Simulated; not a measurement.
Structure data:

Space group F-43m (No. 216). a = 5.560 Å, b = 5.560 Å, c = 5.560 Å, α = 90.00°, β = 90.00°, γ = 90.00°
```csv
atom,site,symmetry,x,y,z
In,4a,-43m,0.0000,0.0000,0.0000
P,4c,-43m,0.2500,0.7500,0.7500
```

> Interpret the file: composition, symmetry and coordination.

The material is InP. The space group is F-43m (No. 216); the lattice is face-centred cubic. Prototype: zinc blende (sphalerite type). In the cell are 4 In, 4 P, which makes 4 formula units. The polyhedra are InP4 tetrahedra; they share corners. Each In atom has four P in a tetrahedral arrangement at 2.41 Å around it. The coordination shell of P holds four In in a tetrahedral arrangement at 2.41 Å. The bonds build a three-dimensional framework.

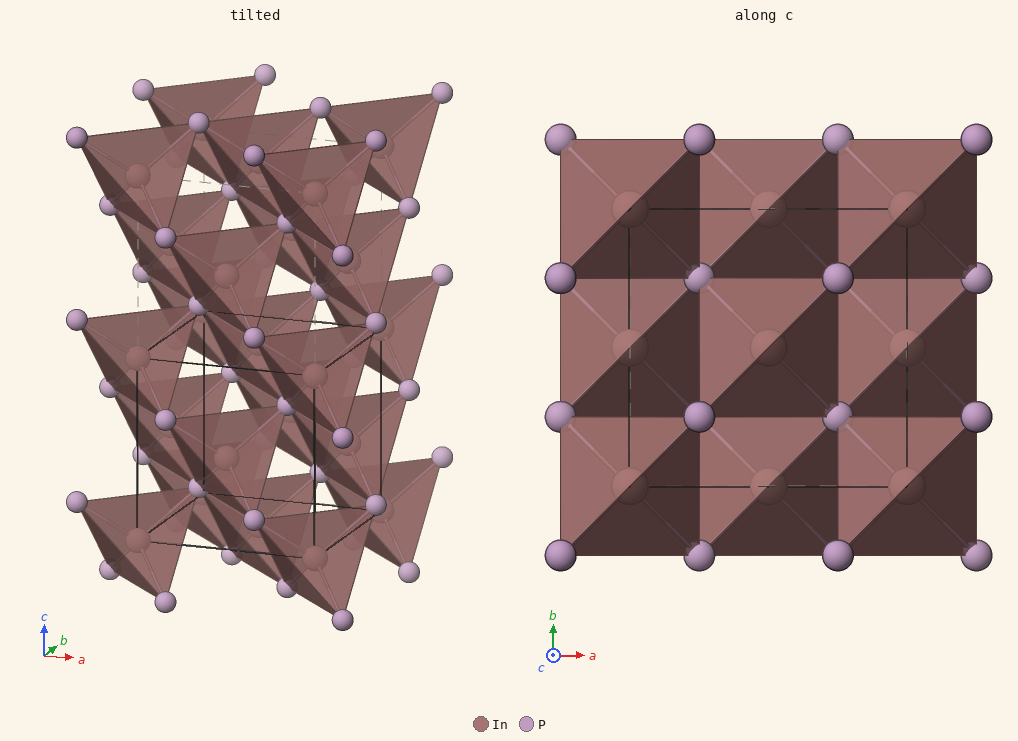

Polyhedral drawing of the structure, looking slightly off an axis and along the c axis. A 1×1×2 array of cells is drawn; the conventional unit cell has the solid edges. Some atoms of the next cells are drawn as well.

Provenance: a structure as deposited in the Crystallography Open Database. It was relaxed with DFT PBE, scalar-relativistic, plane waves, PAW under a constraint or pressure on the cell, so some stress remains.

At this level of theory the cell isn't at rest (compressed, at 20 GPa), so its distances can differ from those at equilibrium, the more so the softer the solid.

Cost: the PBE cell relaxation behind this (2 atoms in its input) took 23 s of wall time on one thread of Arm Neoverse V2, with a peak memory of 0.34 GiB. Command: `dft run input.yaml --threads 1 --pin off --max-ram 3072MiB --backend cpu --events-out ev --progress --plain --runs-dir out`. The host was shared with other jobs. The program was a development build.
